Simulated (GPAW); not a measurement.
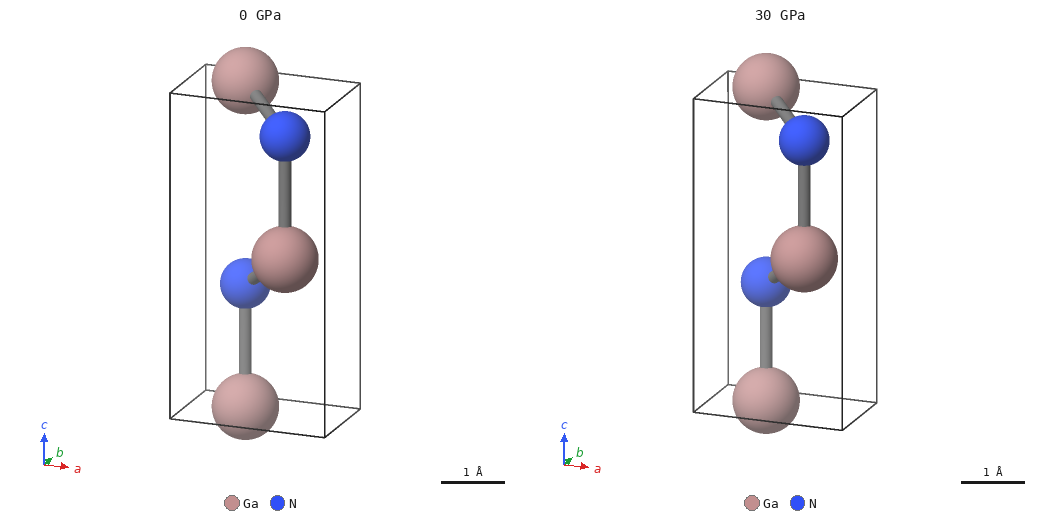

GaN, wurtzite, space group P6₃mc (No. 186), relaxed (cell and atoms) under a series of hydrostatic pressures; the conventional cell is drawn at the lowest and the highest, to one scale (sticks follow a distance rule). The start was a structure as deposited in the Crystallography Open Database.

Alike in all runs: GPAW 26.7.0; functional PBEsol; potentials PAW data sets generated in the run's folder for this functional; cutoff 800 eV; k mesh 7 × 7 × 4 on the run's cell of 4 atoms; occupations fermi-dirac, width 0.05 eV; no spin polarisation; no spin-orbit coupling.

```tsv
pressure (GPa)	volume (Å³/atom)	a (Å)	c (Å)
0.0	11.797	3.224	5.243
2.0	11.682	3.213	5.226
5.0	?	?	?
10.0	11.279	3.176	5.164
20.0	10.864	3.137	5.100
29.9	10.524	3.104	5.046
```

Q: Fit a third-order Birch-Murnaghan equation to the rows given and use it to fill in the volume that is left out.

A: The fit gives V0 = 11.79 Å³/atom, B0 = 202 GPa and B0′ = 4.6, which puts the volume at 5.0 GPa at 11.52 Å³/atom. The run gave volume 11.522 Å³/atom; a 3.199 Å; c 5.201 Å.

Q: Which axis yields most up to 30 GPa?

A: The axes shrink nearly alike: a −3.7 %, c −3.7 %, against −10.8 % in volume.

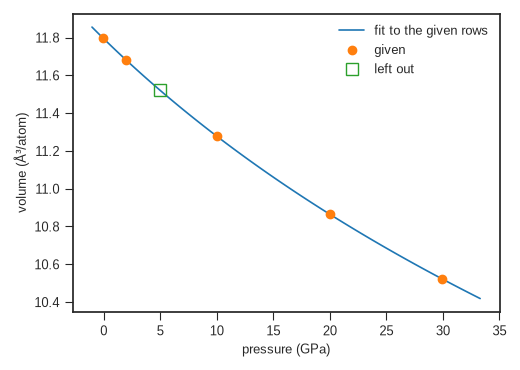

Volume against pressure, with the fit. The structure was kept in its own symmetry, so a change to another phase within this range wouldn't be seen. The gaps aren't listed, since this mesh can miss the band edges.

Caveat: the data sets keep Ga 3d, Li 1s and Be 1s frozen, and some such compounds lay over 1.5 % in volume off other programs; later steps reuse the first step's grids.

Run times: 6 timed runs behind this (PBEsol cell relaxation; inputs of 4 atoms) needed 87 s to 1.9 min of wall time each (median 1.7 min), on one thread of Arm Neoverse V2. The hosts were shared with other jobs, which can slow a run.
